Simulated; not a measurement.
```xyz
12
Lattice="5.0803 0.0000 0.0000 0.0000 5.1649 0.0000 0.0000 0.0000 4.8909" Properties=species:S:1:pos:R:3 pbc="T T T"
Hf    1.1308    4.0379    1.3307
Hf    3.6710    3.7094    3.5602
Hf    3.9495    1.1270    1.3307
Hf    1.4093    1.4555    3.5602
O     0.9491    0.8452    0.5112
O     3.4893    1.7372    4.3796
O     4.1312    4.3196    0.5112
O     1.5911    3.4277    4.3796
O     0.0000    2.5824    2.3919
O     2.5402    0.0000    2.4990
O     0.0000    0.0000    2.8153
O     2.5402    2.5824    2.0756
```

Space group P2₁2₁2; a cell that goes back to a database of computed crystals (as listed there, or changed since), not necessarily the ambient phase; computed pressure about 10 GPa in this cell.

Computed with Kohn-Sham DFT of a periodic cell, PBE, built-in PAW.

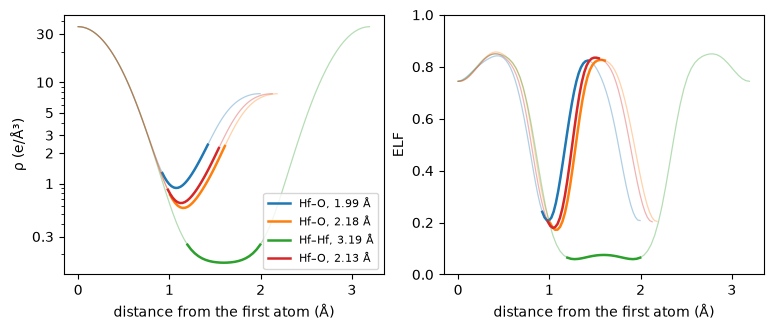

HfO₂. Valence charge density (pseudo) and electron localisation function along straight lines between neighbouring atoms. Thin, pale parts lie inside the atomic spheres.

In a PAW calculation such maps are meaningful between the atoms, not at the nuclei.

Question: Compare the contacts.

Answer: Hf–O (1.99 Å): ρ is about 0.99 e/Å³ halfway; the ELF peaks at about 0.80 in the valence shell of O, 0.6 Å from its nucleus, and drops to about 0.20 between the two atoms (no localised pair shows between them).
Hf–O (2.18 Å): the density is about 0.61 e/Å³ at the midpoint; the ELF peaks at about 0.85 in the valence shell of O, 0.6 Å from its nucleus, and drops to about 0.15 between the two atoms: no localised pair shows between them.
Hf–Hf (3.19 Å): ρ is about 0.17 e/Å³ halfway; the ELF is about 0.10 at the midpoint: no shared electron pair shows on this line.
Hf–O (2.13 Å): ρ at the midpoint is about 0.68 e/Å³; the ELF peaks at about 0.85 in the valence shell of O, 0.6 Å from its nucleus, and drops to about 0.20 between the two atoms (no localised pair shows between them).

Time and hardware: the PBE band structure behind this (12 atoms in its input) took 83 s of wall time on 4 threads of Intel Xeon at 2.5 GHz (Skylake/Cascade Lake), with a peak memory of 1.4 GiB. Command: `dft run input.yaml --threads 4 --pin off --max-ram 11264MiB --backend cpu --events-out ev --progress --plain --runs-dir out`. The host was shared, and the program was a development build.
